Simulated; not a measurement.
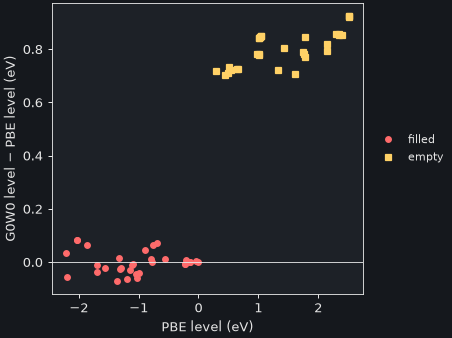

Change of each level from PBE to G0W0 against its PBE energy, both sets counted from their own valence top.

System: CdI2-type ZrSe2, space group P-3m1 (No. 164), 3 atoms in the cell, relaxed with r2SCAN+rVV10; a = 3.788 Å, c = 6.181 Å (hexagonal axes). Starting point: PBE, built-in PAW set, no spin polarisation, no spin-orbit coupling, 6×6×4 k mesh, 420 eV cutoff, fixed occupations. Many-body step: G0W0 with empty bands 229, screening cutoff 120 eV and frequency treatment contour deformation.

**What does G0W0 do to the gap?**

Over the k points that were corrected, the smallest gap goes from 0.30 eV in PBE (Γ to L) to 1.02 eV in G0W0 (Γ to L), a change of +0.72 eV.

**What are the quasiparticle weights at the band edges?**

The quasiparticle weight (renormalisation factor) lies between 0.70 and 0.74 for the top filled and first empty levels.

**Is the valence band stretched or squeezed?**

Down to 2.2 eV under the top, the filled levels keep their spacing within a few percent.

```csv
k point,PBE direct gap (eV),G0W0 direct gap (eV)
Γ,1.04,1.89
A,1.24,2.09
L,1.29,2.05
```

The GW screening of so narrow a gap isn't settled on this k mesh. Spin-orbit coupling is left out, which matters for Se. The k mesh is thin for GW. Bands, cutoffs and mesh are finite, so these values aren't at the basis limit.

The run behind this (3 atoms in its input) took 40 s of wall time on one NVIDIA H100 GPU, with 2 threads of AMD EPYC 7R13 (Zen 3). The host was shared, so the time is rough. The program was a development build.
